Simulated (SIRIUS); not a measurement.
# TiPt3 (Pm-3m) in SIRIUS: reference runs

How does TiPt3 come out in PBEsol? The cell is run as given.

All numbers are computed with SIRIUS 7.10.0; they aren't measurements. Logs are shortened: lines on timing, memory, paths and dates and some standing lists are left out, and cuts for length are marked. The log counts tension as positive stress, the text compression.

## 1. The structure

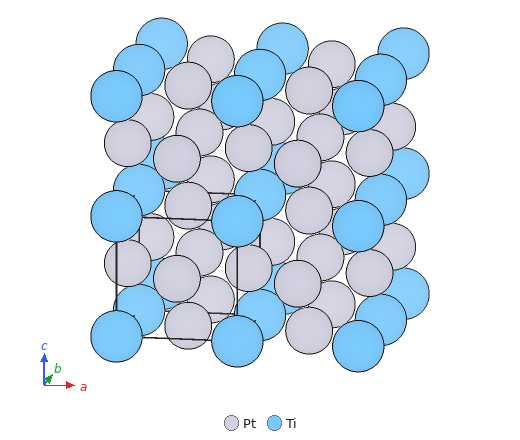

The structure, seen slightly off an axis (platinum light grey, titanium blue).

## 2. Single point, PBEsol

Input file sirius.json:

```json
{
  "control": {
    "processing_unit": "cpu",
    "verbosity": 2,
    "num_bands_to_print": 45,
    "print_forces": true,
    "print_stress": true
  },
  "parameters": {
    "electronic_structure_method": "pseudopotential",
    "xc_functionals": ["XC_GGA_X_PBE_SOL", "XC_GGA_C_PBE_SOL"],
    "gk_cutoff": 9.2,
    "pw_cutoff": 18.4,
    "ngridk": [7, 7, 7],
    "shiftk": [0, 0, 0],
    "smearing": "fermi_dirac",
    "smearing_width": 0.0018374661,
    "num_bands": 45,
    "num_mag_dims": 0,
    "num_dft_iter": 100,
    "energy_tol": 1e-08,
    "density_tol": 1e-06
  },
  "iterative_solver": {
    "type": "davidson",
    "min_tolerance": 1e-09,
    "tolerance_scale": [0.1, 0.25]
  },
  "mixer": {
    "type": "anderson",
    "beta": 0.7,
    "max_history": 8
  },
  "settings": {
    "tol_ne": 1e-10,
    "pseudo_grid_cutoff": 6.5
  },
  "unit_cell": {
    "lattice_vectors": [
      [7.364262707667, 0.0, 0.0],
      [0.0, 7.364262707667, 0.0],
      [0.0, 0.0, 7.364262707667]
    ],
    "atom_coordinate_units": "lattice",
    "atom_types": ["Pt", "Ti"],
    "atom_files": {
      "Pt": "Pt.json",
      "Ti": "Ti.json"
    },
    "atoms": {
      "Pt": [
        [0.5, 0.5, 0.0],
        [0.5, 0.0, 0.5],
        [0.0, 0.5, 0.5]
      ],
      "Ti": [
        [0.0, 0.0, 0.0]
      ]
    }
  }
}
```

Potentials or basis: PseudoDojo 0.4.1 PBEsol standard (scalar relativistic).

Started as:

```bash
> upf_to_json Pt.upf
> upf_to_json Ti.upf
> OMP_NUM_THREADS=1 sirius.scf --input=sirius.json --output=out.json --task=0
```

Output:

```text
[info] SIRIUS version : 7.10.0
[info] number of MPI ranks           : 1
[info] MPI grid                      : 1 1
[info] maximum number of OMP threads : 1
[fft] FFT context for density and potential
[fft] =====================================
[fft]   comm size                             : 1
[fft]   plane wave cutoff                     : 18.4
[fft]   grid size                             : 48 48 48   total : 110592
[fft]   grid limits                           : -23 24   -23 24   -23 24
[fft]   number of G-vectors within the cutoff : 21058
[fft]   local number of G-vectors             : 21058
[fft]   number of G-shells                    : 1115
[fft] FFT context for coarse grid
[fft] =====================================
[fft]   comm size                             : 1
[fft]   plane wave cutoff                     : 18.4
[fft]   grid size                             : 48 48 48   total : 110592
[fft]   grid limits                           : -23 24   -23 24   -23 24
[fft]   number of G-vectors within the cutoff : 21058
[fft]   local number of G-vectors             : 21058
[fft]   number of G-shells                    : 1115
[unit cell] lattice vectors
[unit cell]   a1 :       7.3642627077      0.0000000000      0.0000000000
[unit cell]   a2 :       0.0000000000      7.3642627077      0.0000000000
[unit cell]   a3 :       0.0000000000      0.0000000000      7.3642627077
[unit cell] reciprocal lattice vectors
[unit cell]   b1 :       0.8531995064      0.0000000000      0.0000000000
[unit cell]   b2 :       0.0000000000      0.8531995064      0.0000000000
[unit cell]   b3 :       0.0000000000      0.0000000000      0.8531995064
[unit cell] unit cell volume :       399.38138479 [a.u.^3]
[unit cell] 1/sqrt(omega)    :         0.05003871
[unit cell] MT volume        :         0.00000000 ( 0.00%)
[unit cell] IT volume        :       399.38138479 (100.00%)
[unit cell] number of atom types : 2
[unit cell] type id : 0 symbol : Pt mt_radius :  13.570000 num_atoms : 3
[unit cell] type id : 1 symbol : Ti mt_radius :  15.850000 num_atoms : 1
[unit cell] total number of atoms : 4
[unit cell] number of symmetry classes : 2
[unit cell] number of PAW atoms : 0
[unit cell] atom id  type id  class id             position                      vector_field
[unit cell] ------------------------------------------------------------------------------------------
[unit cell]      0        0        0      0.50000   0.50000   0.00000      0.00000   0.00000   0.00000
[unit cell]      1        0        0      0.50000   0.00000   0.50000      0.00000   0.00000   0.00000
[unit cell]      2        0        0      0.00000   0.50000   0.50000      0.00000   0.00000   0.00000
[unit cell]      3        1        1      0.00000   0.00000   0.00000      0.00000   0.00000   0.00000
[unit cell] atom id         position (Cartesian, a.u.)
[unit cell] ---------------------------------------------
[unit cell]      0       3.682131    3.682131    0.000000
[unit cell]      1       3.682131    0.000000    3.682131
[unit cell]      2       0.000000    3.682131    3.682131
[unit cell]      3       0.000000    0.000000    0.000000
[unit cell] class id : 0 atom id : 0 1 2
[unit cell] class id : 1 atom id : 3
[unit cell] minimum bond length:     5.207320
[unit cell] total number of pseudo wave-functions: 40
[sym] space group number   : 221
[sym] international symbol : Pm-3m
[sym] Hall symbol          : -P 4 2 3
[sym] space group transformation matrix :
[sym]   1.0000  0.0000  0.0000
[... 351 lines left out ...]
[diagonalize] ik:    4   -2.817264   -2.816131   -2.816078   -1.298223   -1.136446   -1.135985   -1.135164   -1.130337   -1.129835   -1.129214   -1.125521   -1.124462   -1.123970   -0.428900   -0.428727   -0.428653    0.470825    0.567879    0.578610    0.581194    0.588169    0.591766    0.594223    0.684262    0.700601    0.702818    0.756414    0.758270    0.764753    0.775744    0.795485    0.819939    0.820860    0.867929    0.868237    0.873343    0.895503    0.904198    0.935886    0.984823    1.115718    1.178168    1.205439    1.245378    1.245651
[diagonalize] ...
[diagonalize] ik:   15   -2.816626   -2.816467   -2.816374   -1.298238   -1.136162   -1.135566   -1.133000   -1.132752   -1.129143   -1.128481   -1.126830   -1.125606   -1.123956   -0.429345   -0.429280   -0.428973    0.570630    0.587356    0.601474    0.607437    0.646942    0.649339    0.661349    0.672621    0.674825    0.676684    0.701757    0.701771    0.712035    0.714298    0.738299    0.753445    0.773529    0.842235    0.847510    0.859211    0.869232    0.884754    0.938113    0.957839    1.110038    1.148355    1.176264    1.248618    1.308983
[diagonalize] ik:   16   -2.816834   -2.816317   -2.816317   -1.298230   -1.137431   -1.134051   -1.134051   -1.132410   -1.128850   -1.128850   -1.127017   -1.124374   -1.124374   -0.429382   -0.428986   -0.428986    0.536230    0.594733    0.594733    0.595999    0.634411    0.649482    0.649482    0.667923    0.677704    0.677704    0.709114    0.709114    0.711103    0.739474    0.739474    0.771290    0.817068    0.838808    0.838808    0.873200    0.873200    0.939991    0.939991    0.955666    1.074141    1.074141    1.142449    1.278292    1.345273
[diagonalize] ik:   17   -2.816698   -2.816453   -2.816316   -1.298211   -1.137480   -1.134744   -1.134661   -1.133489   -1.128565   -1.127012   -1.126415   -1.124684   -1.124467   -0.429330   -0.429147   -0.428938    0.551990    0.578286    0.594504    0.594883    0.642539    0.653712    0.662163    0.674800    0.686918    0.692336    0.698221    0.707089    0.713080    0.732008    0.733945    0.767039    0.807886    0.842462    0.849684    0.863944    0.867941    0.889250    0.963370    0.965647    1.032075    1.073444    1.154841    1.235691    1.359962
[diagonalize] ik:   18   -2.816587   -2.816466   -2.816412   -1.298178   -1.138110   -1.135737   -1.134810   -1.134683   -1.126983   -1.126661   -1.125600   -1.125043   -1.123991   -0.429222   -0.429136   -0.428986    0.557619    0.569856    0.576643    0.586044    0.656368    0.656749    0.674384    0.681322    0.695111    0.699842    0.702865    0.713047    0.719344    0.736006    0.742144    0.767644    0.800765    0.848055    0.853813    0.866099    0.870540    0.886376    0.921622    0.937032    1.047561    1.077157    1.109051    1.199464    1.362485
[diagonalize] ik:   19   -2.816532   -2.816466   -2.816466   -1.298130   -1.139278   -1.135825   -1.135818   -1.135818   -1.125661   -1.125661   -1.125541   -1.124056   -1.124056   -0.429099   -0.429021   -0.429021    0.552985    0.559695    0.559695    0.574670    0.661674    0.661674    0.669165    0.685559    0.697295    0.697295    0.716716    0.716716    0.760428    0.765414    0.765414    0.791924    0.813698    0.838780    0.838780    0.873199    0.873199    0.895577    0.895898    0.895898    1.039826    1.039826    1.064891    1.174078    1.346030
[find] Charges and magnetic moments
[find] --------------------------------------------------------------------------------
[find] total charge          : 66.000000
[find] Energy
[find] --------------------------------------------------------------------------------
[find] valence_eval_sum               :     -19.47544563
[find] <rho|V^{XC}>                   :     -60.88629283
[find] <rho|E^{XC}>                   :     -79.63589226
[find] <mag|B^{XC}>                   :       0.00000000
[find] <rho|V^{H}>                    :     139.49183131
[find] one-electron contribution      :     -98.08098411 (Ha),    -196.16196823 (Ry)
[find] hartree contribution           :      69.74591565
[find] xc contribution                :     -79.63589226
[find] ewald contribution             :    -343.12964854
[find] PAW contribution               :       0.00000000
[find] smearing (-TS)                 :      -0.00047746
[find] SCF correction                 :       0.00000025
[find] Total energy                   :    -451.10060901 (Ha),    -902.20121802 (Ry)
[find] Free energy (E-TS)             :    -451.10108647 (Ha),    -902.20217295 (Ry)
[find] band gap (eV)                  :       0.00000000
[find] Efermi                         :       0.83090754
[find] iteration : 17, RMS : 3.003988195463e-09, energy difference : -3.556351657608e-09
[find] Hartree energy of density residual : 1.946578682102e-15
[find] bands are converged : true
[find] iterative solver converged : true
[find] converged after 18 SCF iterations!
[find] Charges and magnetic moments
[find] --------------------------------------------------------------------------------
[find] total charge          : 66.000000
[find] Energy
[find] --------------------------------------------------------------------------------
[find] valence_eval_sum               :     -19.47544563
[find] <rho|V^{XC}>                   :     -60.88629283
[find] <rho|E^{XC}>                   :     -79.63589226
[find] <mag|B^{XC}>                   :       0.00000000
[find] <rho|V^{H}>                    :     139.49183131
[find] one-electron contribution      :     -98.08098411 (Ha),    -196.16196823 (Ry)
[find] hartree contribution           :      69.74591565
[find] xc contribution                :     -79.63589226
[find] ewald contribution             :    -343.12964854
[find] PAW contribution               :       0.00000000
[find] smearing (-TS)                 :      -0.00047746
[find] SCF correction                 :       0.00000025
[find] Total energy                   :    -451.10060901 (Ha),    -902.20121802 (Ry)
[find] Free energy (E-TS)             :    -451.10108647 (Ha),    -902.20217295 (Ry)
[find] band gap (eV)                  :       0.00000000
[find] Efermi                         :       0.83090754
[ground_state] === stress tensor components [kbar] ===
[ground_state] === stress_kin ===
[ground_state] -66306.071042    0.000000   -0.000000
[ground_state]     0.000000-66306.071042   -0.000000
[ground_state]    -0.000000   -0.000000-66306.071042
[ground_state] === stress_har ===
[ground_state] -17126.448491    0.000000   -0.000000
[ground_state]     0.000000-17126.448491    0.000000
[ground_state]    -0.000000    0.000000-17126.448491
[ground_state] === stress_ewald ===
[ground_state] 84257.152498    0.000000    0.000000
[ground_state]     0.00000084257.152498    0.000000
[ground_state]     0.000000    0.00000084257.152498
[ground_state] === stress_vloc ===
[ground_state] 11665.093335    0.000000    0.000000
[ground_state]     0.00000011665.093335    0.000000
[ground_state]     0.000000    0.00000011665.093335
[ground_state] === stress_xc ===
[ground_state] -13634.503787    0.000000    0.000000
[ground_state]     0.000000-13634.503787    0.000000
[ground_state]     0.000000    0.000000-13634.503787
[ground_state] === stress_core ===
[ground_state] 27939.223505    0.000000    0.000000
[ground_state]     0.00000027939.223505    0.000000
[ground_state]     0.000000    0.00000027939.223505
[ground_state] === stress_nonloc ===
[ground_state] -26795.799926    0.000000   -0.000000
[ground_state]     0.000000-26795.799926    0.000000
[ground_state]    -0.000000    0.000000-26795.799926
[ground_state] === stress_us_nl ===
[ground_state] -26795.799926    0.000000   -0.000000
[ground_state]     0.000000-26795.799926    0.000000
[ground_state]    -0.000000    0.000000-26795.799926
[ground_state] === stress_total ===
[ground_state]    -1.353908    0.000000   -0.000000
[ground_state]     0.000000   -1.353908   -0.000000
[ground_state]    -0.000000   -0.000000   -1.353908
[ground_state] ==== total Forces in Ha/bohr =====
[ground_state] atom:    0, force:       0.0000000      0.0000000      0.0000000
[ground_state] atom:    1, force:       0.0000000      0.0000000      0.0000000
[ground_state] atom:    2, force:       0.0000000      0.0000000      0.0000000
[ground_state] atom:    3, force:       0.0000000      0.0000000      0.0000000
[ground_state] ==== ultrasoft contribution from Qij =====
[ground_state] atom:    0, force:       0.0000000      0.0000000      0.0000000
[ground_state] atom:    1, force:       0.0000000      0.0000000      0.0000000
[ground_state] atom:    2, force:       0.0000000      0.0000000      0.0000000
[ground_state] atom:    3, force:       0.0000000      0.0000000      0.0000000
[ground_state] ==== non-local contribution from Beta-projector =====
[ground_state] atom:    0, force:       0.0000000      0.0000000      0.0000000
[ground_state] atom:    1, force:       0.0000000      0.0000000      0.0000000
[ground_state] atom:    2, force:       0.0000000      0.0000000      0.0000000
[ground_state] atom:    3, force:       0.0000000      0.0000000      0.0000000
[ground_state] ==== contribution from local potential =====
[ground_state] atom:    0, force:       0.0000000      0.0000000      0.0000000
[ground_state] atom:    1, force:       0.0000000      0.0000000      0.0000000
[ground_state] atom:    2, force:       0.0000000      0.0000000      0.0000000
[ground_state] atom:    3, force:       0.0000000      0.0000000      0.0000000
[ground_state] ==== contribution from core density =====
[ground_state] atom:    0, force:       0.0000000      0.0000000      0.0000000
[ground_state] atom:    1, force:       0.0000000      0.0000000      0.0000000
[ground_state] atom:    2, force:       0.0000000      0.0000000      0.0000000
[ground_state] atom:    3, force:       0.0000000      0.0000000      0.0000000
[ground_state] ==== Ewald forces from ions =====
[ground_state] atom:    0, force:       0.0000000      0.0000000      0.0000000
[ground_state] atom:    1, force:       0.0000000      0.0000000      0.0000000
[ground_state] atom:    2, force:       0.0000000      0.0000000      0.0000000
[ground_state] atom:    3, force:       0.0000000      0.0000000      0.0000000
[~DFT_ground_state] local op. applied: 41393
[~DFT_ground_state] evp. work count: 3766.86
[~DFT_ground_state] number of iterative solver steps: 1794
```

It took 4 min on 1 thread of Arm Neoverse V2, shared host; peak memory 0.6 GiB.

What came out:

- Free energy: -12275.0859 eV
- Pressure: 0.1 GPa
- Band gap on the k mesh: none (metal or under the smearing width)

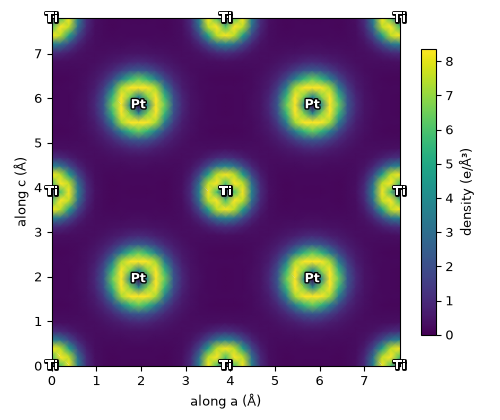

Electron density as the program wrote it (valence pseudo-density with augmentation) in the ac plane at y = 0.000 (fractional), which holds Pt and Ti.
